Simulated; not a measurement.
Consider Lu.

Input file:

```
crystal:
  lattice: { a: 3.90821422, b: 3.90821422, c: 3.90821422, alpha: 90.0, beta: 90.0, gamma: 90.0 }
  space_group: 229
  reduce_to_primitive: true
  atoms:
    - { symbol: Lu, wyckoff: "2a", position: [0.0, 0.0, 0.0] }
hamiltonian:
  xc: r2scan0
  pseudopotentials: { kind: paw }
kpoints:
  mp_grid: { grid: [7, 7, 7] }
scf:
  occupations: { method: cold, width: 0.01 }
  n_extra_bands: 6
output:
  forces: true
  stress: true
  eigenvalues: true
  dos: { projected: false, de: 0.05 }
  write_density: true
  write_potential: true
  elf: true
  volumetric_format: npy
```

Command:

```sh
dft run input.yaml --threads 1 --pin off --max-ram 2560MiB --backend cpu --events-out ev --progress --plain --runs-dir out
```

Below, planes, directions and counts refer to the conventional cell (a = 3.91 Å, b = 3.91 Å, c = 3.91 Å, α = 90.00°, β = 90.00°, γ = 90.00°).

Space group Im-3m; a cell that goes back to a database of computed crystals (as listed there, or changed since), not necessarily the ambient phase.

Computed with an electronic-structure code, Kohn-Sham DFT of a periodic cell, r2SCAN0, built-in PAW.

> What will maps of the valence pseudo-density and electron localisation function show?

Lu–Lu (3.38 Å): ρ is about 0.1 e/Å³ halfway; the ELF is about 0.10 at the midpoint: no localised pair shows between them.

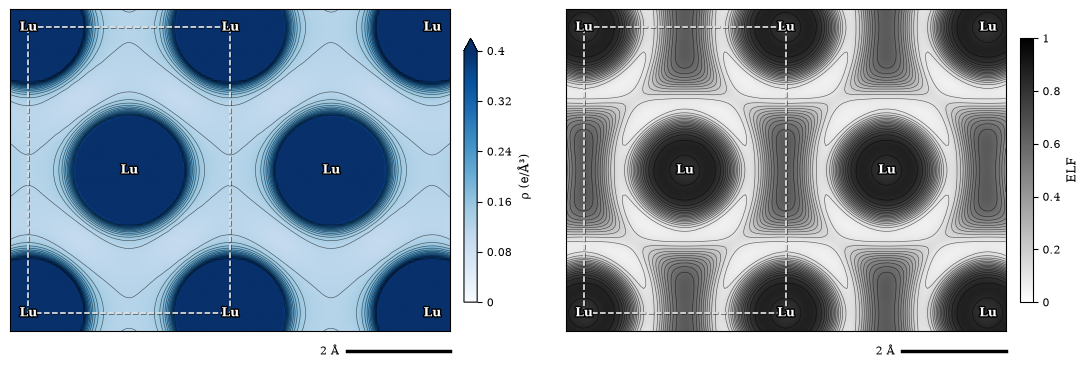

Computed valence pseudo-density and electron localisation function on the (11̄0) plane of the conventional cell, in this order. 

The density is the valence pseudo-density of a PAW calculation; it isn't the true density close to the nuclei.

Time and hardware: the run behind this took 66 s on one thread of Arm Neoverse V1, with a peak memory of 1.4 GiB. The host was shared, so the time is rough. The program was a development build.
